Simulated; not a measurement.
This input was run:

```
crystal:
  lattice:
    - [0.0, 5.800234, 0.0]
    - [5.800234, 0.0, 0.0]
    - [2.900117, 2.900117, -5.117407]
  atoms:
    - { symbol: P, position: [0.375, 0.395, 0.75] }
    - { symbol: P, position: [0.605, 0.125, 0.25] }
    - { symbol: P, position: [0.875, 0.855, 0.75] }
    - { symbol: P, position: [0.145, 0.625, 0.25] }
    - { symbol: Mg, position: [0.5, 0.5, 0.0] }
    - { symbol: Mg, position: [0.25, 0.75, 0.5] }
    - { symbol: Si, position: [0.0, 0.0, 0.0] }
    - { symbol: Si, position: [0.75, 0.25, 0.5] }
  symmetry: { tolerance: 0.0003 }
kpoints:
  mp_grid: { grid: [5, 5, 5], shift: [0, 0, 0] }
  band_path:
    path:
      - [0.0, 0.0, 0.0]
      - [0.5, 0.5, 0.5]
      - [0.5, 0.5, 0.25]
      - [0.0, 0.5, 0.0]
      - [0.0, 0.0, 0.0]
      - [0.0, 0.0, -0.5]
      - [0.0, 0.33941642, -0.33029179]
      - [0.0, 0.66058358, 0.33029179]
      - [0.0, 0.0, 0.0]
      - [0.5, 0.5, 0.5]
      - [0.33941642, 0.66058358, 0.5]
    npoints: 6
magnetization:
  spin_polarized: false
scf:
  occupations: { method: fermi_dirac, width: 0.0163 }
  lower_state_search: "off"
  max_iter: 200
hamiltonian:
  pseudopotentials: { kind: paw }
  xc: pbe
basis:
  ecutwfc: 420
  fft_grid_basis: typed
output:
  forces: true
  stress: true
  eigenvalues: true
  bader: true
  populations: true
  elf: true
  write_potential: true
  volumetric_format: npy
  dos:
    e_range: [-12, 8]
    de: 0.05
    projected: { site_lists: { Mg: [Mg], P: [P], Si: [Si] } }
checkpoint:
  read: saved_state
```

What will the band structure look like? The path is Γ–X–P–N–Γ–M–S–S0–Γ–X–R.

A semiconductor. The gap along this path is 0.68 eV and indirect, from the valence-band top at Γ to the conduction-band bottom between Γ and M; the smallest direct gap is 0.83 eV, at Γ. The top valence level at Γ is a single band, not degenerate (spin aside). The top valence band spans 1.3 eV and the lowest conduction band 1.5 eV. The direct gaps are 2.33 eV at R, 2.02 eV at M and 1.63 eV at X.

The atoms aren't at rest in this cell (largest force 3.7 eV/Å), so the relaxed material can differ.

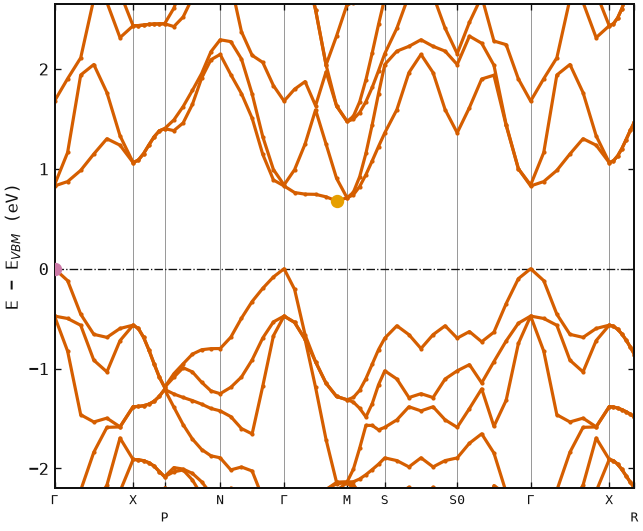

Band structure. Energies are counted from the top of the valence band. The path runs straight from each named point to the next. The path has few k points, so lines between them are rough.

Figure made from data computed with an electronic-structure code.

The run behind this (8 atoms in its input) took 2.3 min on one thread (processor not recorded). The program was a development build.
